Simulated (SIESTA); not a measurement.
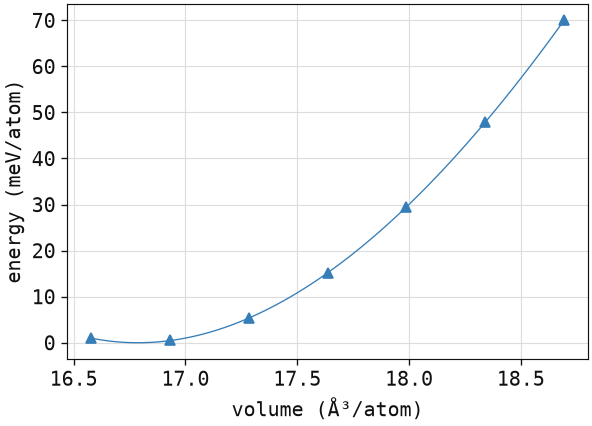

The figure shows the energy against volume.

Calculation (SIESTA 5.4.2): DFT in numerical atomic orbitals with pseudopotentials, no spin polarisation; energies at scaled volumes of the given cell, shape and fractions fixed, counted from the fit's minimum, third-order Birch-Murnaghan fit. Level: PBEsol.

Question: For which of these solids was it computed?
A. Ti, P6_3/mmc (No. 194)
B. TiAl, P4/mmm (No. 123)
C. SnSeS, P3m1 (No. 156)

Answer: A, Ti: energy from 0.54 meV/atom to 70.00 meV/atom, V0 16.79 Å³/atom, B0 122 GPa. The others give: SnSeS, energy from 0.17 meV/atom to 32.96 meV/atom, V0 26.34 Å³/atom, B0 65.1 GPa; TiAl, energy from 0.60 meV/atom to 45.22 meV/atom, V0 15.85 Å³/atom, B0 124 GPa.

For SnSeS, limits of the calculation: mulliken charges of long orbitals; the atomic fractions, and in a volume scan the shape, are frozen while scaling, which makes layered, chain and framework solids too stiff.

For Ti, limits of the calculation: mulliken charges of long orbitals; the atomic fractions, and in a volume scan the shape, are frozen while scaling, which makes layered, chain and framework solids too stiff.

For TiAl, limits of the calculation: mulliken charges of long orbitals; the atomic fractions, and in a volume scan the shape, are frozen while scaling, which makes layered, chain and framework solids too stiff.

Timing: 3 timed runs behind this (PBEsol equation of state; inputs of 2 to 3 atoms) took 5.5 to 15 min of wall time each, on one thread of Arm Neoverse V1. The hosts were shared, so the times are rough.
